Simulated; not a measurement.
# Run report: AlN, geometry relaxation (part 3 of 3)

The same run, continued: AlN (slab, 16 atoms in the cell); DFT PBEsol, scalar-relativistic, plane waves, PAW, no spin polarisation; cutoff 420 eV, 5×9×1 k-mesh, Gaussian smearing of 0.05 eV. The structure derives from an entry of the Crystallography Open Database. The input holds or restrains some coordinates. It belongs to a series of runs on one base structure; here: upper atoms moved at random (sigma 0.25 Å), then relaxed.

Geometry of the input (Å; fractional positions):
```
6.2274  0.0000  0.0000
-1.5568  2.6965  0.0000
0.0000  0.0000  23.0632
N  0.1667  0.6667  0.3252
N  0.6667  0.6667  0.3252
Al 0.3333  0.3333  0.3507
Al 0.8333  0.3333  0.3507
N  0.3333  0.3333  0.4332
N  0.8333  0.3333  0.4332
Al 0.1667  0.6667  0.4587
Al 0.6667  0.6667  0.4587
N  0.1613  0.6479  0.5427
N  0.6597  0.6446  0.5442
Al 0.3362  0.3365  0.5616
Al 0.8270  0.3258  0.5625
N  0.4377  0.3826  0.6516
N  0.8467  0.3603  0.6523
Al 0.2156  0.6999  0.6585
Al 0.6643  0.6143  0.6623
```

Output, continued:
```
--- Relaxed structure (8 steps of the walk, 8 accepted, 0 SCFs on fresh bases) ---
  F+E_penalty+E_count = -7239.67910134 eV   max|allowed force component| = 1.095e-2 eV/Å
  atoms:
    - { symbol: N, position: [0.16666666669999997, 0.6666666666999999, 0.3251926983] }
    - { symbol: N, position: [0.6666666667, 0.6666666666999999, 0.3251926983] }
    - { symbol: Al, position: [0.3333333332999999, 0.3333333332999999, 0.350693167] }
    - { symbol: Al, position: [0.8333333332999999, 0.3333333332999999, 0.350693167] }
    - { symbol: N, position: [0.3333333332999999, 0.3333333332999999, 0.4332307432] }
    - { symbol: N, position: [0.8333333332999999, 0.3333333332999999, 0.4332307432] }
    - { symbol: Al, position: [0.16666666669999997, 0.6666666666999999, 0.4587312119] }
    - { symbol: Al, position: [0.6666666667, 0.6666666666999999, 0.4587312119] }
    - { symbol: N, position: [0.1677750057090055, 0.6678521657417973, 0.5424385926482952] }
    - { symbol: N, position: [0.6651672746969891, 0.6652164773545614, 0.5457745199003824] }
    - { symbol: Al, position: [0.3266203780194271, 0.3267023369659128, 0.5655962126125914] }
    - { symbol: Al, position: [0.8388421606000163, 0.3388920139192077, 0.5634989825245906] }
    - { symbol: N, position: [0.32798594985107266, 0.3280811451433897, 0.6508414760292913] }
    - { symbol: N, position: [0.8372074959990796, 0.3372663327867382, 0.6495821939452596] }
    - { symbol: Al, position: [0.16435759307871114, 0.664435586394732, 0.6809727732748186] }
    - { symbol: Al, position: [0.664706008776937, 0.6647624794196273, 0.6590505725597463] }
```

Trajectory as extended XYZ (Å, eV, eV/Å), 8 frames, from step=1 to step=8:
```
16
Lattice="6.2274 0.0000 0.0000 -1.5568 2.6965 0.0000 0.0000 0.0000 23.0632" Properties=species:S:1:pos:R:3:forces:R:3 step=1 energy=-7228.99130
N     0.0000    1.7977    7.5000    0.0057  -0.0040   2.2460
N     3.1137    1.7977    7.5000   -0.0225   0.0001   2.2545
Al    1.5568    0.8988    8.0881   -0.0057  -0.0092  -3.1691
Al    4.6705    0.8988    8.0881    0.0102  -0.0031  -3.1321
N     1.5568    0.8988    9.9917   -0.0132  -0.0130   2.9557
N     4.6705    0.8988    9.9917    0.0584   0.0037   2.8841
Al    0.0000    1.7977   10.5798   -0.0011  -0.0748  -2.7234
Al    3.1137    1.7977   10.5798    0.0589  -0.0356  -2.1327
N    -0.0039    1.7472   12.5165    0.0593   0.8085   1.6418
N     3.1044    1.7382   12.5506    0.3423   1.3127  -0.8465
Al    1.5698    0.9073   12.9529    0.4631  -0.8160  -0.5336
Al    4.6428    0.8784   12.9741    0.5071  -0.5854   0.6956
N     2.1299    1.0316   15.0284  -45.2848 -25.6651 -10.9818
N     4.7121    0.9715   15.0444    4.6902  -1.7073  -1.2630
Al    0.2530    1.8872   15.1873   -0.8914  -1.0589   1.7347
Al    3.1805    1.6564   15.2741   40.0234  27.8473  10.3697
16
Lattice="6.2274 0.0000 0.0000 -1.5568 2.6965 0.0000 0.0000 0.0000 23.0632" Properties=species:S:1:pos:R:3:forces:R:3 step=2 energy=-7236.66213
N     0.0000    1.7977    7.5000    0.0174   0.0057   2.2144
N     3.1137    1.7977    7.5000   -0.0206  -0.0091   2.1928
Al    1.5568    0.8988    8.0881    0.0054  -0.0045  -3.1170
Al    4.6705    0.8988    8.0881    0.0055  -0.0025  -3.0081
N     1.5568    0.8988    9.9917   -0.0014  -0.0171   2.9100
N     4.6705    0.8988    9.9917    0.0408   0.0144   2.6696
Al    0.0000    1.7977   10.5798   -0.0767  -0.1328  -2.1816
Al    3.1137    1.7977   10.5798    0.2294   0.0844  -2.1781
N     0.0248    1.7663   12.5546   -0.0308   0.5257   0.5159
N     3.1425    1.7763   12.5321    0.2316   0.8566  -0.3323
Al    1.6079    0.9138   12.9227    0.0299  -0.7000   0.4367
Al    4.6718    0.8947   12.9916    0.5874  -0.3017   0.2345
N     1.9469    0.9695   15.0076  -15.9060  -8.1935  -3.8759
N     4.7353    0.9544   15.0280    2.3838  -1.5604  -0.9612
Al    0.1532    1.8386   15.3366    0.3278  -0.5383   1.1126
Al    3.1827    1.6972   15.2807   12.1757   9.9725   3.3735
16
Lattice="6.2274 0.0000 0.0000 -1.5568 2.6965 0.0000 0.0000 0.0000 23.0632" Properties=species:S:1:pos:R:3:forces:R:3 step=3 energy=-7238.89270
N     0.0000    1.7977    7.5000    0.0080   0.0010   2.1293
N     3.1137    1.7977    7.5000   -0.0099  -0.0051   2.1183
Al    1.5568    0.8988    8.0881    0.0090  -0.0017  -2.9183
Al    4.6705    0.8988    8.0881    0.0089   0.0009  -2.8753
N     1.5568    0.8988    9.9917    0.0184  -0.0106   2.5502
N     4.6705    0.8988    9.9917    0.0339   0.0137   2.4420
Al    0.0000    1.7977   10.5798    0.0639  -0.0511  -1.6355
Al    3.1137    1.7977   10.5798    0.1767   0.0640  -2.0022
N     0.0574    1.7883   12.5782   -0.0736   0.2393  -0.5264
N     3.1688    1.8036   12.5245    0.0269   0.2727  -0.0249
Al    1.6310    0.9104   12.9520   -0.3452  -0.4378   0.7036
Al    4.7107    0.9086   12.9783    0.5045   0.0026   0.2619
N     1.7684    0.9328   15.0077   -6.0785  -2.9261  -1.3498
N     4.7418    0.9259   14.9779    0.3914  -0.9481  -0.3048
Al    0.0819    1.8073   15.5104    0.4083  -0.2010   0.4970
Al    3.1464    1.7327   15.2574    4.8577   3.9871   0.9397
16
Lattice="6.2274 0.0000 0.0000 -1.5568 2.6965 0.0000 0.0000 0.0000 23.0632" Properties=species:S:1:pos:R:3:forces:R:3 step=4 energy=-7239.59042
N     0.0000    1.7977    7.5000   -0.0092  -0.0069   2.0325
N     3.1137    1.7977    7.5000    0.0072   0.0033   2.0402
Al    1.5568    0.8988    8.0881    0.0076   0.0020  -2.6826
Al    4.6705    0.8988    8.0881    0.0020  -0.0007  -2.7466
N     1.5568    0.8988    9.9917    0.0156   0.0036   2.1074
N     4.6705    0.8988    9.9917    0.0067   0.0028   2.2663
Al    0.0000    1.7977   10.5798    0.1700   0.0744  -1.3759
Al    3.1137    1.7977   10.5798   -0.0634  -0.0507  -1.5814
N     0.0341    1.8049   12.5551    0.0105   0.0015  -0.5086
N     3.1331    1.8028   12.5465    0.0118  -0.0569   0.1980
Al    1.5746    0.8936   13.0327   -0.2319  -0.0375   0.2682
Al    4.7113    0.9134   12.9843    0.0816   0.0708   0.1097
N     1.5891    0.9170   15.0523   -1.2232  -0.7818  -0.4111
N     4.7171    0.9069   14.9572   -0.4243  -0.0507   0.1138
Al   -0.0006    1.7938   15.6835    0.0368   0.0273   0.0563
Al    3.1027    1.7806   15.2268    1.6015   0.7994   0.1169
16
Lattice="6.2274 0.0000 0.0000 -1.5568 2.6965 0.0000 0.0000 0.0000 23.0632" Properties=species:S:1:pos:R:3:forces:R:3 step=5 energy=-7239.67459
N     0.0000    1.7977    7.5000   -0.0140  -0.0093   2.0118
N     3.1137    1.7977    7.5000    0.0118   0.0056   2.0125
Al    1.5568    0.8988    8.0881    0.0120   0.0064  -2.6218
Al    4.6705    0.8988    8.0881   -0.0082  -0.0053  -2.6949
N     1.5568    0.8988    9.9917    0.0519   0.0306   1.9919
N     4.6705    0.8988    9.9917   -0.0511  -0.0287   2.1768
Al    0.0000    1.7977   10.5798    0.1043   0.0586  -1.5481
Al    3.1137    1.7977   10.5798   -0.0946  -0.0561  -1.3605
N     0.0067    1.8007   12.5081   -0.0030  -0.0027   0.0601
N     3.1114    1.7957   12.5816    0.0184   0.0045   0.0125
Al    1.5327    0.8838   13.0360    0.0049   0.0102   0.1873
Al    4.6974    0.9133   13.0065    0.0206   0.0198  -0.1467
N     1.5442    0.8918   15.0202    0.0135   0.0024  -0.0162
N     4.6962    0.9133   14.9797    0.0521   0.0192   0.0427
Al   -0.0078    1.7931   15.7120    0.1073   0.0631  -0.0720
Al    3.1225    1.8019   15.2267   -0.2252  -0.1182  -0.0303
16
Lattice="6.2274 0.0000 0.0000 -1.5568 2.6965 0.0000 0.0000 0.0000 23.0632" Properties=species:S:1:pos:R:3:forces:R:3 step=6 energy=-7239.67655
N     0.0000    1.7977    7.5000   -0.0161  -0.0107   2.0241
N     3.1137    1.7977    7.5000    0.0146   0.0071   2.0261
Al    1.5568    0.8988    8.0881    0.0125   0.0065  -2.6502
Al    4.6705    0.8988    8.0881   -0.0086  -0.0057  -2.7369
N     1.5568    0.8988    9.9917    0.0571   0.0339   2.0376
N     4.6705    0.8988    9.9917   -0.0554  -0.0308   2.2550
Al    0.0000    1.7977   10.5798    0.1258   0.0707  -1.6037
Al    3.1137    1.7977   10.5798   -0.1119  -0.0658  -1.4099
N     0.0091    1.8018   12.5065   -0.0144  -0.0060   0.0166
N     3.1114    1.7958   12.5873    0.0263   0.0117  -0.0074
Al    1.5311    0.8828   13.0338   -0.0046   0.0039   0.1791
Al    4.7008    0.9155   12.9976    0.0298   0.0212  -0.0842
N     1.5435    0.8918   15.0125    0.0326   0.0140  -0.0409
N     4.7013    0.9163   14.9749    0.0131   0.0105   0.0012
Al   -0.0038    1.7960   15.7069    0.0852   0.0482  -0.0326
Al    3.1223    1.8024   15.1917   -0.1860  -0.1086   0.0239
16
Lattice="6.2274 0.0000 0.0000 -1.5568 2.6965 0.0000 0.0000 0.0000 23.0632" Properties=species:S:1:pos:R:3:forces:R:3 step=7 energy=-7239.67830
N     0.0000    1.7977    7.5000   -0.0174  -0.0114   2.0236
N     3.1137    1.7977    7.5000    0.0164   0.0079   2.0285
Al    1.5568    0.8988    8.0881    0.0121   0.0065  -2.6448
Al    4.6705    0.8988    8.0881   -0.0097  -0.0061  -2.7431
N     1.5568    0.8988    9.9917    0.0495   0.0310   2.0246
N     4.6705    0.8988    9.9917   -0.0541  -0.0297   2.2710
Al    0.0000    1.7977   10.5798    0.1361   0.0811  -1.5772
Al    3.1137    1.7977   10.5798   -0.1502  -0.0849  -1.3920
N     0.0039    1.8014   12.5092   -0.0151  -0.0103   0.0219
N     3.1040    1.7931   12.5891    0.0105   0.0092  -0.0261
Al    1.5230    0.8810   13.0444   -0.0096  -0.0139   0.0202
Al    4.6949    0.9141   12.9939   -0.0247  -0.0187   0.0055
N     1.5223    0.8779   15.0155    0.0109   0.0224  -0.0608
N     4.6775    0.9040   14.9761    0.0419  -0.0009   0.0245
Al   -0.0237    1.7837   15.7044    0.0094   0.0002   0.0179
Al    3.0953    1.7871   15.1959   -0.0057   0.0175   0.0055
16
Lattice="6.2274 0.0000 0.0000 -1.5568 2.6965 0.0000 0.0000 0.0000 23.0632" Properties=species:S:1:pos:R:3:forces:R:3 step=8 energy=-7239.67910
N     0.0000    1.7977    7.5000   -0.0169  -0.0111   2.0213
N     3.1137    1.7977    7.5000    0.0156   0.0076   2.0252
Al    1.5568    0.8988    8.0881    0.0118   0.0063  -2.6406
Al    4.6705    0.8988    8.0881   -0.0089  -0.0057  -2.7337
N     1.5568    0.8988    9.9917    0.0507   0.0309   2.0189
N     4.6705    0.8988    9.9917   -0.0532  -0.0295   2.2533
Al    0.0000    1.7977   10.5798    0.1324   0.0769  -1.5568
Al    3.1137    1.7977   10.5798   -0.1374  -0.0791  -1.3878
N     0.0051    1.8009   12.5104   -0.0066  -0.0037   0.0017
N     3.1066    1.7938   12.5873    0.0050   0.0027  -0.0005
Al    1.5254    0.8810   13.0445    0.0042   0.0023   0.0067
Al    4.6962    0.9138   12.9961   -0.0024  -0.0013  -0.0071
N     1.5317    0.8847   15.0105    0.0011   0.0016  -0.0109
N     4.6885    0.9095   14.9815    0.0039   0.0022   0.0053
Al   -0.0109    1.7917   15.7054    0.0002  -0.0003   0.0015
Al    3.1044    1.7926   15.1998    0.0006   0.0002   0.0037
```

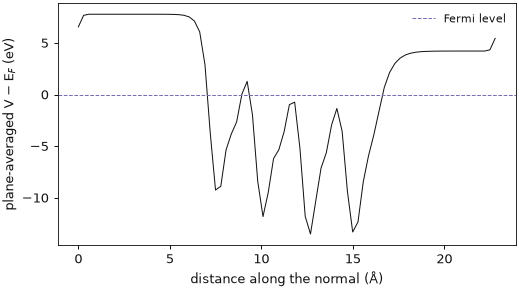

Fig. 1: Plane average of the electrostatic potential energy of an electron across the cell, from the Fermi level. The vacuum level lies 4.21 eV above the Fermi level on the upper side and 7.78 eV on the lower.

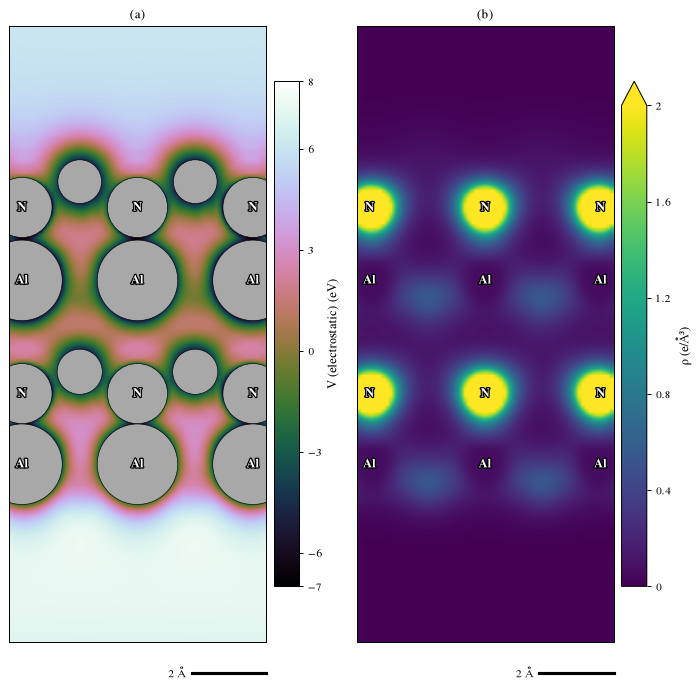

Fig. 2: (a) electrostatic potential (local pseudopotential plus Hartree) felt by an electron; (b) valence pseudo-density on the (100) plane of the calculation cell, a cut from vacuum to vacuum. Grey discs, where drawn, cover atomic cores. Atoms in the plane: Al and N. Al–N (1.90 Å): ρ at the midpoint is about 0.64 e/Å³. Al–N (1.90 Å): the density is about 0.64 e/Å³ at the midpoint. Al–N (1.97 Å): ρ is about 0.59 e/Å³ halfway. The density dies away to nearly zero in the vacuum. The fields are those of the smooth PAW valence density.

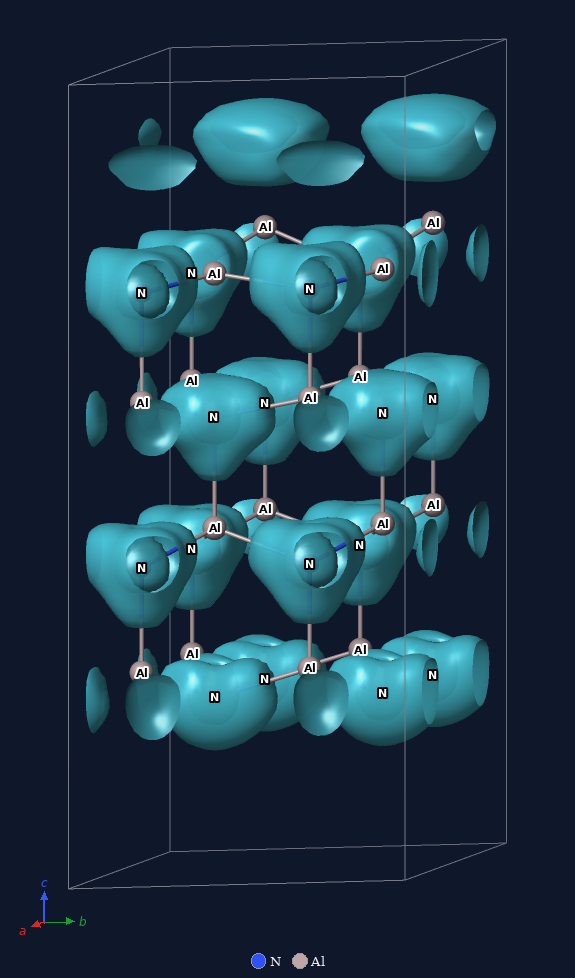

Fig. 3: Isosurface of the ELF at 0.75 (cyan), seen slightly off an axis. Core shells and regions of very low density are left out. Sticks mark near contacts. Along the contacts the grid gives the following. Al–N (1.83 Å): the ELF is about 0.85 at the midpoint. Al–N (1.88 Å): the ELF is about 0.85 at the midpoint.

Cost: the PBEsol relaxation behind this (16 atoms in its input) needed 3.2 min of wall time on 2 threads of Intel Xeon Platinum 8488C (Sapphire Rapids), with a peak memory of 0.85 GiB. Launch command: `dft run input.yaml --threads 2 --pin off --max-ram 5120MiB --backend cpu --events-out ev --progress --plain --runs-dir out`. The host was shared with other jobs. The program was a development build.
